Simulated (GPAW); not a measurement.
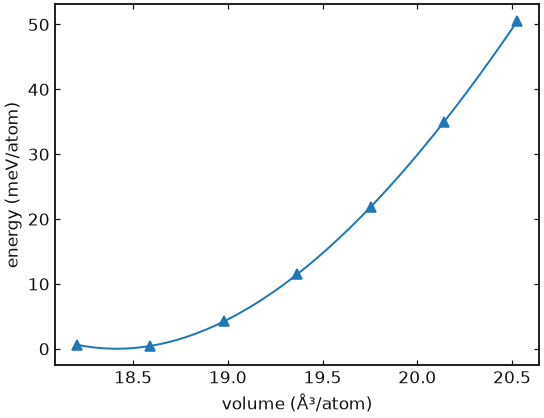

The picture above shows the energy against volume.

Computed with GPAW 26.7.0: PAW DFT in plane waves, on a grid or in atomic orbitals, no spin polarisation; energies at scaled volumes of the given cell, shape and fractions fixed, counted from the fit's minimum, third-order Birch-Murnaghan fit. Level: PBEsol.

Question: For which of these solids was it computed?
A. SiO₂, I-42d (No. 122)
B. GaAs, Imm2 (No. 44)
C. SnO₂, Fm-3m (No. 225)

Answer: B, GaAs: energy from 0.44 meV/atom to 50.55 meV/atom, V0 18.41 Å³/atom, B0 82.1 GPa. The others give: SnO₂, energy from 0.09 meV/atom to 68.33 meV/atom, V0 10.88 Å³/atom, B0 209 GPa; SiO₂, energy from 0.44 meV/atom to 71.39 meV/atom, V0 15.44 Å³/atom, B0 158 GPa.

For GaAs, limits of the calculation: the atomic fractions, and in a volume scan the shape, are frozen while scaling, which makes layered, chain and framework solids too stiff.

For SiO₂, limits of the calculation: the atomic fractions, and in a volume scan the shape, are frozen while scaling, which makes layered, chain and framework solids too stiff.

Time and hardware: 3 timed runs behind this (PBEsol equation of state; inputs of 2 to 6 atoms) took 94 s to 7.5 min of wall time each, on one thread of various Arm Neoverse and Intel Xeon processors. The hosts were shared, so the times are rough.
